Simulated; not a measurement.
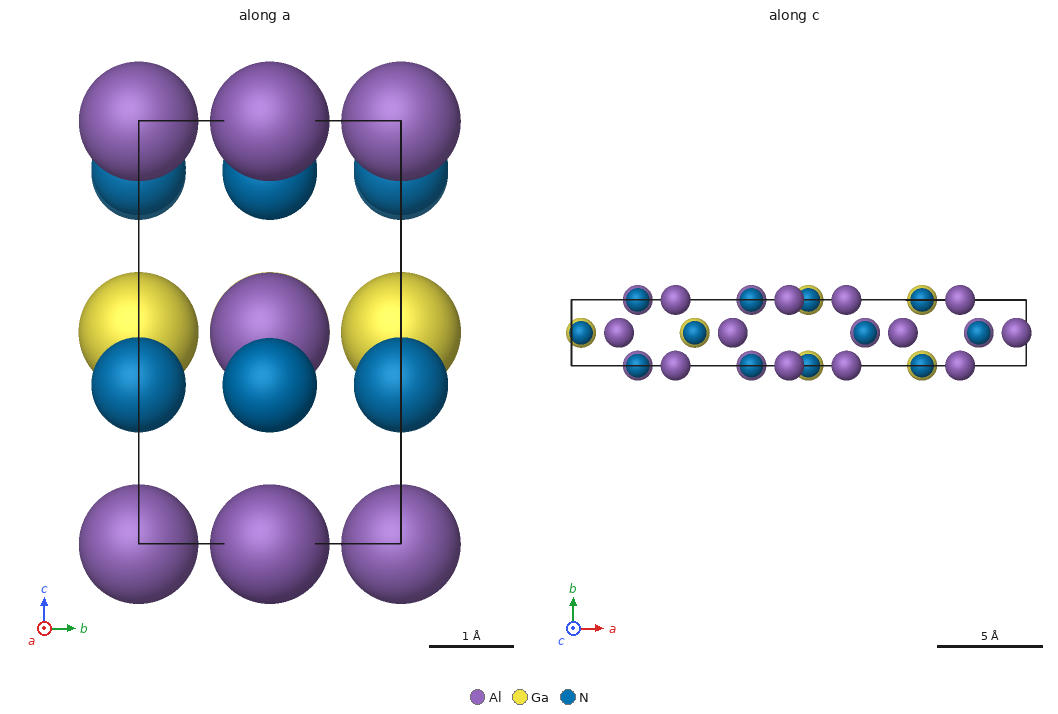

We look at a spheres-only model of the crystal along the a axis and along the c axis. The conventional unit cell is outlined; an atom on or near a face, edge or corner is repeated at each equivalent position.

Al3GaN4, space group Cm (No. 8), a = 21.67 Å, b = 3.13 Å, c = 5.04 Å, α = 90.00°, β = 90.03°, γ = 90.00°.

Method used: DFT PBEsol, scalar-relativistic, plane waves, PAW. It ran with an energy cutoff of 420 eV, k-points about 0.29 Å⁻¹ apart, Gaussian smearing of 0.05 eV, no spin polarisation.

Question: Classify it as metallic or gapped, with the value.

Answer: A semiconductor at this level, with a gap of 2.54 eV on the k-mesh (the true edges may lie between mesh points, so the gap can be somewhat smaller).

Question: What is the computed pressure?

Answer: The computed pressure is 74.0 GPa (compressed: it would expand). The stress isn't hydrostatic: its largest component is 155.9 GPa in size.

Starting structure: a structure listed in the Materials Project. The cell was then strained or its atoms displaced on purpose. A calculation with the program used it as input.

At this level of theory the run's own cell isn't at rest (compressed, at 74 GPa and forces up to 115.0 eV/Å), so its distances can differ from those at equilibrium, the more so the softer the solid.

Timing: the PBEsol single point behind this (16 atoms in its input) needed 12 s (wall time) on 2 threads of Intel Xeon 6975P-C (Granite Rapids), with a peak memory of 0.61 GiB. The command was `dft run input.yaml --threads 2 --pin off --max-ram 5120MiB --backend cpu --events-out ev --progress --plain --runs-dir out`. The host was shared with other jobs. The program was a development build.
